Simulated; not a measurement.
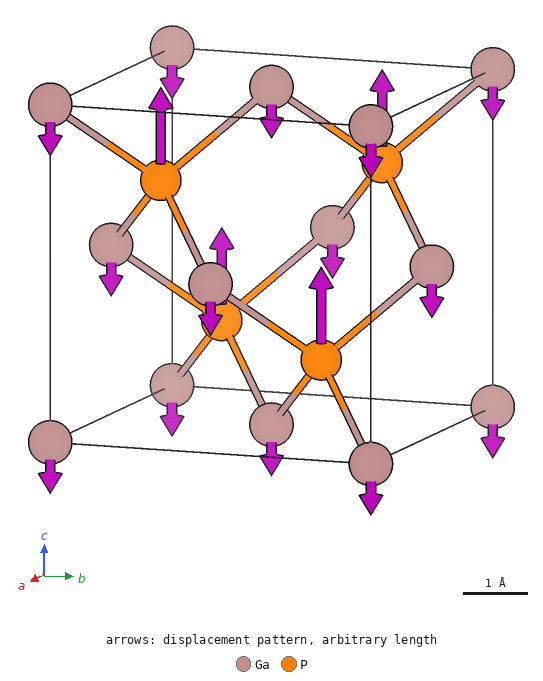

One vibrational mode of solid GaP at the zone centre. Displacements are drawn as purple arrows; their common scale and sign are arbitrary. A ball-and-stick model of the conventional cell (4 times the calculation's cell), seen slightly off an axis. Lengths and directions refer to the drawn axes.

These are results of DFT PBEsol, scalar-relativistic, plane waves, PAW, not measurements. (plane-wave cutoff 420 eV; k-point mesh 8 × 8 × 8; occupations fixed; no spin polarisation)

Frequencies are those without the non-analytic (LO–TO) term.

**Give the symmetry, activity and frequency of this mode.**

This is the T₂ mode (triply degenerate; one member of the set is drawn) at 357 cm⁻¹, the only optical level, infrared- and Raman-active by symmetry. The P sublattice moves against the Ga sublattice, along c; the kinetic energy is shared as P 69 %, Ga 31 %. Its infrared intensity is 14 (D/Å)²/amu for the set. The value is the transverse one; the longitudinal partner lies at 389 cm⁻¹.

Run time: a run of the PBEsol phonon calculation behind this took 3.5 min of wall time on one thread of Intel Xeon Platinum 8259CL (Skylake/Cascade Lake), with a peak memory of 0.9 GiB. The host was shared, so the time is rough. The program was a development build.
